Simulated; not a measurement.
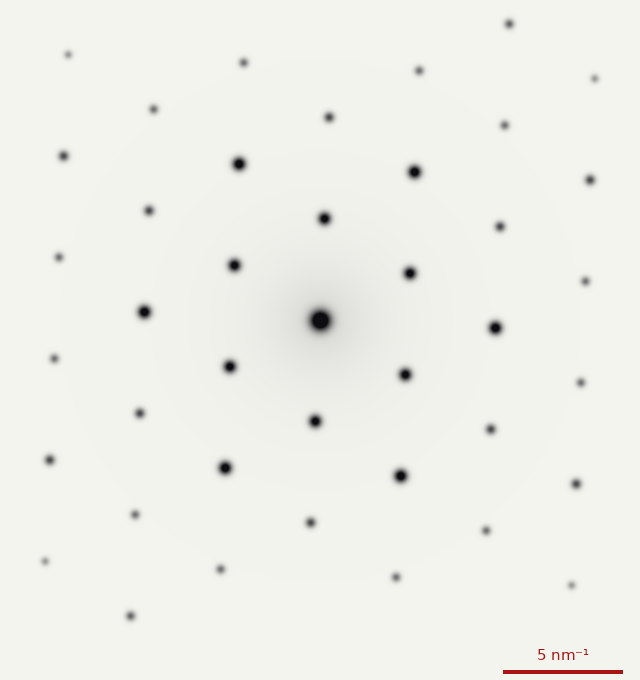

Kinematic zone-axis pattern, calculated for 200 keV electrons with B = 0.5 Å².

Phase: Ru, space group P6_3/mmc (No. 194), a = 2.70 Å, c = 4.27 Å (hexagonal axes). Structure: the input geometry of an electronic-structure calculation (not necessarily at equilibrium).

```
atom  site  symmetry       x       y       z
  Ru    2c      -6m2  0.3333  0.6667  0.2500
```

Question: Determine the zone axis from the geometry of the pattern.

Answer: The spots form a hexagonal net with both shortest vectors at d = 2.34 Å, 60.0° apart. They index as 1 -1 0 and 1 0 0, so the zone axis is [001].

Timing: the calculation behind this (2 atoms in its input) took 0.78 s (wall time) on 2 threads of Arm Neoverse V2, with a peak memory of 0.3 GiB. The host was shared, and the program was a development build.
